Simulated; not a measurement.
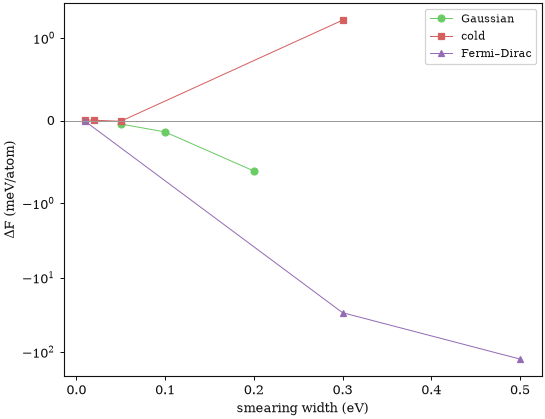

Free energy against smearing width for several smearing schemes.
The run: NbP$_{2}$ (C2/m, 6 atoms in the cell), by the program, DFT PBEsol, scalar-relativistic, plane waves, PAW; cutoff 420 eV, 12×12×6 k-mesh.
ΔF is counted from the tetrahedron result.

### How far does each scheme shift the free energy at its largest width?

Gaussian smearing: within 1 meV/atom of zero at 0.2 eV. Cold smearing: 1.7 meV/atom at 0.3 eV. Fermi–Dirac smearing: −120 meV/atom at 0.5 eV.

Time and hardware: 11 timed runs behind this (PBEsol single point) took 37 to 54 s of wall time each (median 43 s), on one thread of Arm Neoverse V2 or Intel Xeon Platinum 8259CL (Skylake/Cascade Lake). Shared hosts; development build.
